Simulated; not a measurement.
## Electronic structure of CuB$_{16}$N$_{16}$ (cell charge +1, with a compensating background) (cell with a defect) in real space

```yaml
crystal:
  lattice:
    - [-5.01223, 2.89381, 3.29488]
    - [0.00000, -5.78762, 3.29488]
    - [5.01223, 2.89381, 3.29488]
  atoms:
    - { symbol: B, position: [0.24809, 0.74985, 0.99684] }
    - { symbol: B, position: [0.49664, 0.49685, 0.99552] }
    - { symbol: B, position: [0.74972, 0.24905, 0.99713] }
    - { symbol: B, position: [0.99884, 0.74990, 0.24617] }
    - { symbol: B, position: [0.99977, 0.00011, 0.99781] }
    - { symbol: B, position: [0.22931, 0.48532, 0.22738] }
    - { symbol: B, position: [0.48925, 0.23398, 0.23216] }
    - { symbol: B, position: [0.77424, 0.77161, 0.51556] }
    - { symbol: B, position: [0.75301, 0.00258, 0.24965] }
    - { symbol: B, position: [0.99751, 0.49691, 0.49475] }
    - { symbol: B, position: [0.23416, 0.23404, 0.48734] }
    - { symbol: B, position: [0.51744, 0.77152, 0.77221] }
    - { symbol: B, position: [0.50103, 0.00353, 0.49908] }
    - { symbol: B, position: [0.76765, 0.51403, 0.76571] }
    - { symbol: B, position: [0.99912, 0.24908, 0.74779] }
    - { symbol: B, position: [0.25160, 0.00257, 0.75103] }
    - { symbol: N, position: [0.57890, 0.07776, 0.32662] }
    - { symbol: N, position: [0.84449, 0.84447, 0.34047] }
    - { symbol: N, position: [0.06941, 0.57227, 0.31929] }
    - { symbol: N, position: [0.32860, 0.07780, 0.57696] }
    - { symbol: N, position: [0.31367, 0.31337, 0.31172] }
    - { symbol: N, position: [0.60037, 0.85023, 0.59842] }
    - { symbol: N, position: [0.85007, 0.59871, 0.59702] }
    - { symbol: N, position: [0.08184, 0.08221, 0.83002] }
    - { symbol: N, position: [0.07392, 0.32483, 0.57300] }
    - { symbol: N, position: [0.34234, 0.84438, 0.84244] }
    - { symbol: N, position: [0.59894, 0.59867, 0.84811] }
    - { symbol: N, position: [0.83198, 0.08221, 0.07988] }
    - { symbol: N, position: [0.83860, 0.33799, 0.83665] }
    - { symbol: N, position: [0.08097, 0.83155, 0.07901] }
    - { symbol: N, position: [0.32119, 0.57222, 0.06743] }
    - { symbol: N, position: [0.57489, 0.32476, 0.07190] }
    - { symbol: Cu, position: [0.48756, 0.54739, 0.48536] }
```

Computed without spin polarisation.

Method: DFT PBE+D3(BJ), scalar-relativistic, plane waves, PAW.

Core electrons are frozen (PAW), and the valence fields are smoothed inside the atomic spheres.

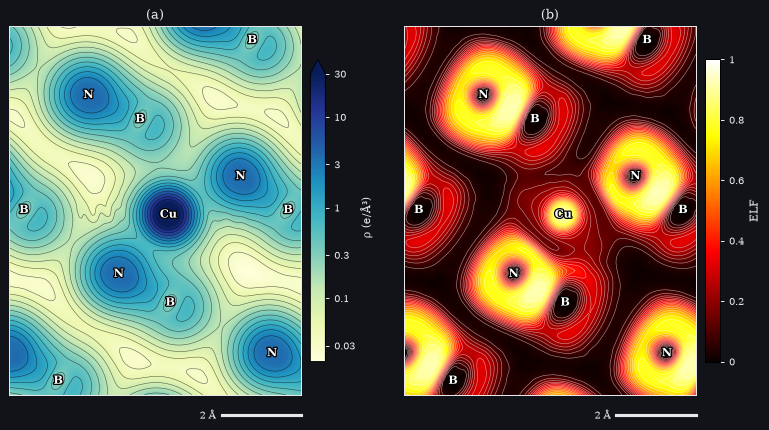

Figure 1. (a) valence electron density; (b) electron localisation function on the (101̄) plane of the calculation cell.

Question: Describe what can be read from this map.

Answer:
- The plane passes through B, N and Cu nuclei.
- B–N (1.43 Å): the density is about 1.9 e/Å³ at the midpoint; the ELF peaks at about 0.90 between the atoms; a shared but strongly polarised pair.
- Cu–N (1.95 Å): the density is about 0.69 e/Å³ at the midpoint; the ELF peaks at about 0.75 in the valence shell of N, 0.6 Å from its nucleus, and is about 0.25 at the midpoint.
- B–N (1.48 Å): the density is about 1.7 e/Å³ at the midpoint; the ELF peaks at about 0.90 between the atoms: a shared but strongly polarised pair.
- Cu–N (2.06 Å): the density is about 0.55 e/Å³ at the midpoint; the ELF peaks at about 0.75 in the valence shell of N, 0.6 Å from its nucleus, and is about 0.20 at the midpoint.
- Between the atoms the lowest density in this plane is 0.02 e/Å³.
- The ELF also peaks beside N, away from the bonds: lone-pair regions.
- The features right at Cu lie inside the PAW spheres, where the map follows smoothed inner orbitals and isn't to be read closely.

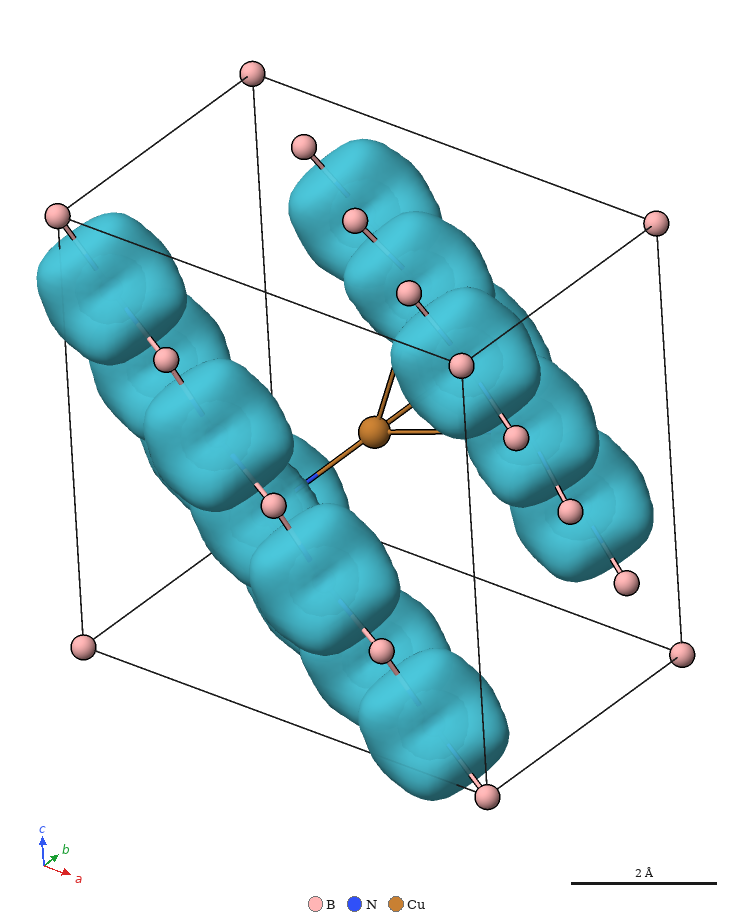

Figure 2. Isosurface of the ELF at 0.7 (cyan), seen slightly off an axis. Only the valence region is drawn (cores and ρ < 0.01 e/Å³ removed). Sticks mark near contacts.

Question: What do the ELF domains correspond to?

Answer: The ELF exceeds this value in 16 regions on N in which the atom's valence shell and bonds are merged, counted in one cell of 33 atoms. Regions shared between cells count once.

Question: Does the calculation give a band gap?

Answer: It is gapped, with a Kohn–Sham gap of 4.1 eV on the k-point mesh, an upper bound to the gap of this method.

Run time: a run of the PBE+D3(BJ) relaxation behind this (33 atoms in its input) took 35 s on 4 threads of Arm Neoverse V2, with a peak memory of 0.87 GiB. The command was `dft run input.yaml --threads 4 --pin off --max-ram 8192MiB --backend cpu --events-out ev --progress --plain --runs-dir out`. The host was shared, and the program was a development build.
